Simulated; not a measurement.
# What a change does: single-point calculation on Mn$_{3}$GaC

System: Mn$_{3}$GaC (Pm-3m, 10 atoms in the cell).
Method of run 1: DFT r2SCAN, scalar-relativistic, plane waves, PAW, spin-polarised.

The structure derives from an entry of the Crystallography Open Database. Text and figures count atoms from 1; the logs count them from 0 in places.

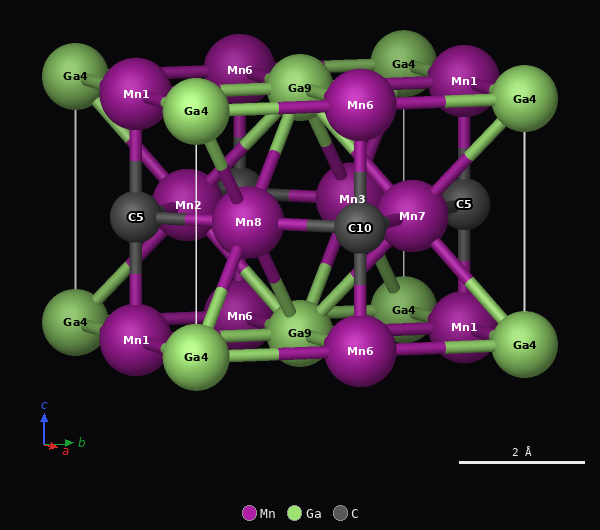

Fig. 1: The structure as given in the input (ball-and-stick view of the cell of the calculation, seen slightly off an axis; atoms are numbered from 1 in the order of the input).

**Input, run 1**
```yaml
crystal:
  lattice:
    - [0.0, 3.9708506457, 3.9708506457]
    - [0.0, -3.9708506457, 3.9708506457]
    - [3.9708506457, 0.0, 0.0]
  atoms:
    - { symbol: Mn, position: [0.5, 0.0, 0.0], spin: 3.5 }
    - { symbol: Mn, position: [0.25, 0.25, 0.5], spin: 3.5 }
    - { symbol: Mn, position: [0.25, -0.25, 0.5], spin: 3.5 }
    - { symbol: Ga, position: [0.0, 0.0, 0.0] }
    - { symbol: C, position: [0.5, 0.0, 0.5] }
    - { symbol: Mn, position: [1.0, 0.5, 0.0], spin: -3.5 }
    - { symbol: Mn, position: [0.75, 0.75, 0.5], spin: -3.5 }
    - { symbol: Mn, position: [0.75, 0.25, 0.5], spin: -3.5 }
    - { symbol: Ga, position: [0.5, 0.5, 0.0] }
    - { symbol: C, position: [1.0, 0.5, 0.5] }
basis:
  ecutwfc: 500
  ecutrho_ratio: 4
kpoints:
  mp_grid: { grid: [6, 6, 8] }
hamiltonian:
  xc: r2scan
scf:
  occupations: { method: gaussian, width: 0.05 }
  lower_state_search: "off"
output:
  forces: true
  stress: true
  eigenvalues: true
  populations: true
magnetization:
  spin_polarized: true
```

Launched with:
```bash
dft run input.yaml --threads 4 --pin off --max-ram 10240MiB --backend cpu --events-out ev --progress --plain --runs-dir out
```

Hardware: 4 threads of Intel Xeon @ 2.50GHz (Skylake/Cascade Lake), 16 GiB of memory available, shared host.

**Output, shortened to warnings, some set-up lines, iterations and results (run 1)**
```
Basis set: ecut = 500 eV, 3171 PW (Γ), exchange–correlation on 180×180×120 points (64 copies of the dense FFT grid, shifted against one another)
Symmetry: 4 space group operations
k-points: 80 of 288 (time reversal used)
Initial density: superposition of atomic densities (chi_scale 0.1, normalization cell, long waves kept (reshape's long-wave potential 0.01 eV rms))
[...]
SCF iter   1: F=-31504.324695 eV  HF=-31509.362564 eV  |F-HF|=5.04e0  |Δ(HF+E_count)|=         —  Δρ=3.64e-2 (↑3.64e-2 ↓3.64e-2)  dr2=7.85e0  dr2_τ=2.49e-1  dr2_m=5.08e-1  …
SCF iter   2: F=-31506.689779 eV  HF=-31509.443444 eV  |F-HF|=2.75e0  |Δ(HF+E_count)|=   8.09e-2  Δρ=2.63e-2 (↑2.63e-2 ↓2.63e-2)  dr2=3.97e0  dr2_τ=1.43e-2  dr2_m=3.01e-1  …
SCF iter   3: F=-31507.932544 eV  HF=-31509.216387 eV  |F-HF|=1.28e0  |Δ(HF+E_count)|=   2.27e-1  Δρ=1.89e-2 (↑1.89e-2 ↓1.89e-2)  dr2=1.96e0  dr2_τ=8.62e-3  dr2_m=1.74e-1  …
SCF iter   4: F=-31509.040127 eV  HF=-31509.071112 eV  |F-HF|=3.10e-2  |Δ(HF+E_count)|=   1.45e-1  Δρ=6.34e-3 (↑6.34e-3 ↓6.34e-3)  dr2=1.31e-1  dr2_τ=1.21e-3  dr2_m=1.68e-2  …
SCF iter   5: F=-31509.071434 eV  HF=-31509.084493 eV  |F-HF|=1.31e-2  |Δ(HF+E_count)|=   1.34e-2  Δρ=4.32e-3 (↑4.32e-3 ↓4.32e-3)  dr2=6.05e-2  dr2_τ=4.28e-4  dr2_m=5.09e-3  …
[... 8 lines ...]
SCF iter  14: F=-31509.091422 eV  HF=-31509.091422 eV  |F-HF|=2.46e-7  |Δ(HF+E_count)|=   1.67e-7  Δρ=9.45e-6 (↑8.88e-6 ↓9.45e-6)  dr2=2.91e-7  dr2_τ=1.93e-9  dr2_m=2.87e-8  …
SCF iter  15: F=-31509.091422 eV  HF=-31509.091422 eV  |F-HF|=1.27e-7  |Δ(HF+E_count)|=   2.74e-7  Δρ=6.99e-6 (↑6.99e-6 ↓6.69e-6)  dr2=9.80e-8  dr2_τ=9.48e-10  dr2_m=1.22e-8  …
SCF iter  16: F=-31509.091422 eV  HF=-31509.091422 eV  |F-HF|=8.92e-9  |Δ(HF+E_count)|=   1.90e-7  Δρ=3.82e-6 (↑3.82e-6 ↓3.81e-6)  dr2=4.14e-8  dr2_τ=2.75e-10  dr2_m=1.71e-9  …
SCF iter  17: F=-31509.091422 eV  HF=-31509.091422 eV  |F-HF|=1.78e-9  |Δ(HF+E_count)|=  9.97e-10  Δρ=1.67e-6 (↑1.67e-6 ↓1.65e-6)  dr2=6.00e-9  dr2_τ=6.50e-11  dr2_m=1.46e-9  …
SCF 1 converged in 17 iterations: F = -31509.091422 eV  dr2 = 6.00e-9
this state was not tested for a lower state beside it, because the mixer in use, unlike msr1, does not test its closes by its own steps (another_mixer; see scf.mixing.algorithm and scf.lower_state_search)
SCF converged after 17 iterations
Magnetization: -0.0000 μB (62.0000 up, 62.0000 down)
Absolute magnetization: 20.8226 μB (∫|ρ↑−ρ↓|, with the PAW one-centre terms)
Spin contamination: 9.8044 ħ² per cell (⟨S²⟩ above its minimum at these occupations)
Per-site moments (μB) at R_I (Å): [(3.0269545528015565, 0.818987945675625), (2.796952397421909, 0.818987945675625), (2.796952397421906, 0.818987945675625), (0.023404362837939924, 1.1582238601945485), (-0.056289367551864256, 0.818987945675625), (-3.0269545911843583, 0.818987945675625), …
Free energy (F): -31509.091422 eV
Harris-Foulkes:  -31509.091422 eV  (|F-HF|=1.78e-9)
Internal energy: -31509.085176 eV  (E = F + TS)
E sigma→0 (E₀):  -31509.088299 eV
Entropy (-TS):   -0.006246 eV (-0.625 meV/atom)
Fermi energy:    14.742221 eV
--- Per-component energies (eV) ---
  E_band       = -1489.271328
  E_kinetic    = 2233.035020
  E_local      = -14927.201805  (includes V_loc(G=0)·N_el)
  E_nonlocal   = 2383.584237
  E_hartree    = 6362.333267
  E_xc         = -876.741635
  E_vxc        = -1217.933702  (∫ρ·V_xc dr)
  E_paw        = -12081.523998  (= ΣΔE_a)
  E_vpaw       = -2765.192141  (= ΣTr[D̂ρ^β])
  E_aug_tail   = -0.000096  (compensation charges beyond the density's cutoff)
  E_vtau       = 79.776527  (kinetic-family band-sum trace: ∫τ·v_τ [+ j·A + Jᵃ·Aᵃ] dr)
  E_ewald      = -14599.516220
  E_core_change = -3.053946  (= ΣΔE_core)
  E_smearing   = -0.006246  (= −TS)
  E_closure    = -0.000000  (closes the sum)
  Σ components = -31509.091422   (vs F -31509.091422, Δ=0.00e0)
--- Forces (eV/Å), atoms counted from 1 ---
  atom   1  Mn     0.00000000     0.03608967     0.03608967
  atom   2  Mn     0.00000000    -0.15695344     0.14398373
  atom   3  Mn     0.00000000     0.14398373    -0.15695344
  atom   4  Ga     0.00000000    -0.03092214    -0.03092214
  atom   5  C      0.00000000     0.00775684     0.00775684
  atom   6  Mn     0.00000000     0.03609000     0.03609000
  atom   7  Mn     0.00000000    -0.15695330     0.14398370
  atom   8  Mn     0.00000000     0.14398370    -0.15695330
  atom   9  Ga     0.00000000    -0.03092243    -0.03092243
  atom  10  C      0.00000000     0.00775685     0.00775685
  max |Σ_I F_I| component: 9.05e-5 eV/Å
--- Stress (GPa, compression-positive) ---
        0.813711      -0.000000       0.000000
       -0.000000      -1.365571       1.700952
[...]
```

The input of run 2 differs as follows (lines with − go, lines with + come):
```diff
-    - { symbol: Mn, position: [1.0, 0.5, 0.0], spin: -3.5 }
-    - { symbol: Mn, position: [0.75, 0.75, 0.5], spin: -3.5 }
-    - { symbol: Mn, position: [0.75, 0.25, 0.5], spin: -3.5 }
+    - { symbol: Mn, position: [1.0, 0.5, 0.0], spin: 3.5 }
+    - { symbol: Mn, position: [0.75, 0.75, 0.5], spin: 3.5 }
+    - { symbol: Mn, position: [0.75, 0.25, 0.5], spin: 3.5 }
```

Predict how the results change.

With the same functional and potentials, run 2 lies 27.0 meV per atom lower. The net moment of the cell goes from 0.00 to 19.37 μB. The pressure goes from −0.64 to 0.13 GPa. The largest force goes from 0.213 to 0.000 eV/Å. The SCF takes 16 iterations against 17. The irreducible k-points go from 80 to 50. On the same kind of shared host run 2 took about 0.37 times as long.

**Output, shortened to warnings, some set-up lines, iterations and results (run 2)**
```
Basis set: ecut = 500 eV, 3171 PW (Γ), exchange–correlation on 180×180×120 points (64 copies of the dense FFT grid, shifted against one another)
Symmetry: 32 space group operations
k-points: 50 of 288
Initial density: superposition of atomic densities (chi_scale 0.1, normalization cell, long waves kept (reshape's long-wave potential 0.01 eV rms))
[...]
SCF iter   1: F=-31504.842342 eV  HF=-31509.561394 eV  |F-HF|=4.72e0  |Δ(HF+E_count)|=         —  Δρ=4.24e-2 (↑4.24e-2 ↓3.32e-2)  dr2=7.51e0  dr2_τ=2.38e-1  dr2_m=6.26e-1  …
SCF iter   2: F=-31507.077590 eV  HF=-31509.675809 eV  |F-HF|=2.60e0  |Δ(HF+E_count)|=   1.14e-1  Δρ=2.91e-2 (↑2.91e-2 ↓2.49e-2)  dr2=3.81e0  dr2_τ=1.58e-2  dr2_m=3.43e-1  …
SCF iter   3: F=-31508.290605 eV  HF=-31509.548563 eV  |F-HF|=1.26e0  |Δ(HF+E_count)|=   1.27e-1  Δρ=1.45e-2 (↑1.43e-2 ↓1.45e-2)  dr2=1.89e0  dr2_τ=8.36e-3  dr2_m=2.84e-3  …
SCF iter   4: F=-31509.146284 eV  HF=-31509.404999 eV  |F-HF|=2.59e-1  |Δ(HF+E_count)|=   1.44e-1  Δρ=6.90e-3 (↑6.61e-3 ↓6.90e-3)  dr2=4.07e-1  dr2_τ=1.06e-3  dr2_m=4.30e-3  …
SCF iter   5: F=-31509.347374 eV  HF=-31509.364937 eV  |F-HF|=1.76e-2  |Δ(HF+E_count)|=   4.01e-2  Δρ=3.90e-3 (↑3.68e-3 ↓3.90e-3)  dr2=5.62e-2  dr2_τ=3.97e-4  dr2_m=6.78e-4  …
[... 7 lines ...]
SCF iter  13: F=-31509.361564 eV  HF=-31509.361562 eV  |F-HF|=1.95e-6  |Δ(HF+E_count)|=   1.03e-7  Δρ=2.50e-5 (↑2.26e-5 ↓2.50e-5)  dr2=1.43e-6  dr2_τ=2.08e-8  dr2_m=1.90e-8  …
SCF iter  14: F=-31509.361564 eV  HF=-31509.361564 eV  |F-HF|=3.42e-7  |Δ(HF+E_count)|=   2.18e-6  Δρ=1.42e-5 (↑1.42e-5 ↓1.28e-5)  dr2=6.17e-7  dr2_τ=3.29e-9  dr2_m=3.43e-9  …
SCF iter  15: F=-31509.361564 eV  HF=-31509.361564 eV  |F-HF|=6.59e-8  |Δ(HF+E_count)|=   4.31e-7  Δρ=5.81e-6 (↑5.81e-6 ↓5.34e-6)  dr2=1.15e-7  dr2_τ=8.92e-10  dr2_m=1.97e-9  …
SCF iter  16: F=-31509.361564 eV  HF=-31509.361564 eV  |F-HF|=8.18e-8  |Δ(HF+E_count)|=   8.07e-8  Δρ=4.85e-6 (↑4.85e-6 ↓4.68e-6)  dr2=3.88e-8  dr2_τ=5.64e-10  dr2_m=1.84e-10 …
SCF 1 converged in 16 iterations: F = -31509.361564 eV  dr2 = 3.88e-8
this state was not tested for a lower state beside it, because the mixer in use, unlike msr1, does not test its closes by its own steps (another_mixer; see scf.mixing.algorithm and scf.lower_state_search)
SCF converged after 16 iterations
Magnetization: 19.3662 μB (71.6831 up, 52.3169 down)
Absolute magnetization: 21.8606 μB (∫|ρ↑−ρ↓|, with the PAW one-centre terms)
Spin contamination: 0.7604 ħ² per cell (⟨S²⟩ above its minimum at these occupations)
Per-site moments (μB) at R_I (Å): [(2.981182328619262, 0.818987945675625), (2.9821090871242144, 0.818987945675625), (2.9821090871242157, 0.818987945675625), (-0.2284937259935329, 1.1582238601945485), (-0.20972701398846144, 0.818987945675625), (2.9811823286192625, 0.818987945675625), …
Free energy (F): -31509.361564 eV
Harris-Foulkes:  -31509.361564 eV  (|F-HF|=8.18e-8)
Internal energy: -31509.352547 eV  (E = F + TS)
E sigma→0 (E₀):  -31509.357056 eV
Entropy (-TS):   -0.009017 eV (-0.902 meV/atom)
Fermi energy:    14.995403 eV
--- Per-component energies (eV) ---
  E_band       = -1484.945991
  E_kinetic    = 2233.016531
  E_local      = -14935.944247  (includes V_loc(G=0)·N_el)
  E_nonlocal   = 2388.791281
  E_hartree    = 6369.537382
  E_xc         = -875.820409
  E_vxc        = -1216.312690  (∫ρ·V_xc dr)
  E_paw        = -12086.362824  (= ΣΔE_a)
  E_vpaw       = -2773.039181  (= ΣTr[D̂ρ^β])
  E_aug_tail   = -0.000097  (compensation charges beyond the density's cutoff)
  E_vtau       = 79.481861  (kinetic-family band-sum trace: ∫τ·v_τ [+ j·A + Jᵃ·Aᵃ] dr)
  E_ewald      = -14599.516220
  E_core_change = -3.053946  (= ΣΔE_core)
  E_smearing   = -0.009017  (= −TS)
  E_closure    = 0.000000  (closes the sum)
  Σ components = -31509.361564   (vs F -31509.361564, Δ=0.00e0)
--- Forces (eV/Å), atoms counted from 1 ---
  atom   1  Mn     0.00000000    -0.00000000     0.00000000
  atom   2  Mn     0.00000000     0.00000000     0.00000000
  atom   3  Mn     0.00000000     0.00000000     0.00000000
  atom   4  Ga     0.00000000     0.00000000    -0.00000000
  atom   5  C     -0.00000000    -0.00000000     0.00000000
  atom   6  Mn     0.00000000    -0.00000000     0.00000000
  atom   7  Mn     0.00000000     0.00000000     0.00000000
  atom   8  Mn     0.00000000     0.00000000     0.00000000
  atom   9  Ga     0.00000000     0.00000000    -0.00000000
  atom  10  C     -0.00000000     0.00000000    -0.00000000
  max |Σ_I F_I| component: 5.88e-29 eV/Å
--- Stress (GPa, compression-positive) ---
        0.075926       0.000000       0.000000
        0.000000       0.155367       0.000000
[...]
```

**The two runs side by side**

| quantity | run 1 | run 2 |
| --- | --- | --- |
| outcome | converged | converged |
| free energy per atom (eV) | −3150.9091 | −3150.9362 |
| energy per atom, smearing taken to zero (eV) | −3150.9088 | −3150.9357 |
| gap on the mesh (eV) | 0.00 | 0.00 |
| net moment of the cell (μB) | 0.00 | 19.37 |
| absolute moment of the cell (μB) | 20.82 | 21.86 |
| pressure (GPa) | −0.64 | 0.13 |
| largest force (eV/Å) | 0.213 | 0.000 |
| SCF iterations | 17 | 16 |
| irreducible k-points | 80 | 50 |
| plane waves at Γ | 3171 | 3171 |
| wall time (shared host) | 2.4 min | 52 s |

For both runs: Warnings: no lower state was ruled out.
